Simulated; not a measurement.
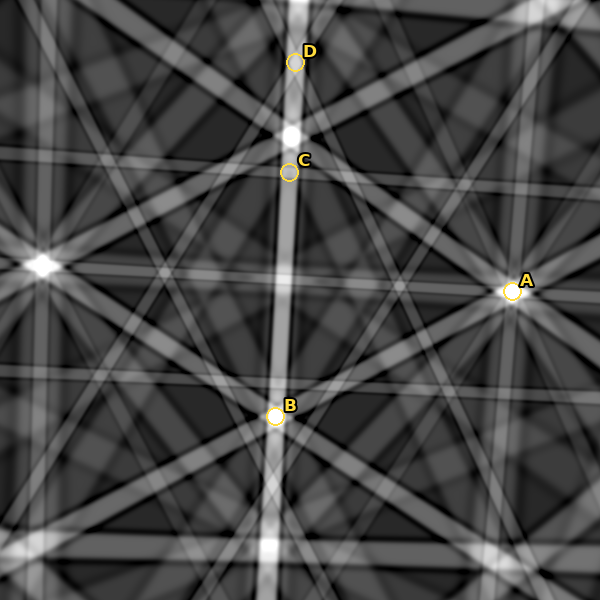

Simulated Kikuchi (electron backscatter) pattern at 20 kV: kinematic bands of width 2θ(Bragg) in gnomonic projection, seen from the camera side; the frame spans ±37° from its centre. Crystal: Li13Si4, space group Pbam (No. 55), a = 7.91 Å, b = 15.08 Å, c = 4.42 Å. Structure: coordinates from a relaxation with the program, DFT PBE, scalar-relativistic, plane waves, PAW.

```json
{"atom": "Li", "site": "4g", "symmetry": "..m", "x": "0.7703", "y": "0.1529", "z": "0.0000"}
{"atom": "Li", "site": "4g", "symmetry": "..m", "x": "0.3481", "y": "0.5266", "z": "0.0000"}
{"atom": "Li", "site": "4h", "symmetry": "..m", "x": "0.7591", "y": "0.4049", "z": "0.5000"}
{"atom": "Li", "site": "4g", "symmetry": "..m", "x": "0.4028", "y": "0.6955", "z": "0.0000"}
{"atom": "Li", "site": "4h", "symmetry": "..m", "x": "0.5920", "y": "0.7447", "z": "0.5000"}
{"atom": "Li", "site": "4h", "symmetry": "..m", "x": "0.9050", "y": "0.6066", "z": "0.5000"}
{"atom": "Li", "site": "2c", "symmetry": "..2/m", "x": "0.0000", "y": "0.5000", "z": "0.0000"}
{"atom": "Si", "site": "4h", "symmetry": "..m", "x": "0.9268", "y": "0.0688", "z": "0.5000"}
{"atom": "Si", "site": "4g", "symmetry": "..m", "x": "0.5826", "y": "0.8400", "z": "0.0000"}
```

Pole A is [012] and pole B is [-230].

Q: Index the poles C and D.

A: C is [120], 33.4° from A and 34.0° from B. D is [110], 40.2° from A and 47.0° from B.

Q: Which band joins A and B, and how wide is it?

A: It comes from the planes common to both zones. The strongest order is 3 2 -1 with d = 2.169 Å, so the band is 2θ = 2.3° wide (λ = 0.0859 Å).

Cost: the PBE cell relaxation behind this (34 atoms in its input) took 28 min (wall time) on one thread of Arm Neoverse V1, with a peak memory of 2.1 GiB. Command: `dft run input.yaml --threads 1 --pin off --max-ram 2560MiB --backend cpu --events-out ev --progress --plain --runs-dir out`. The host was shared, and the program was a development build.
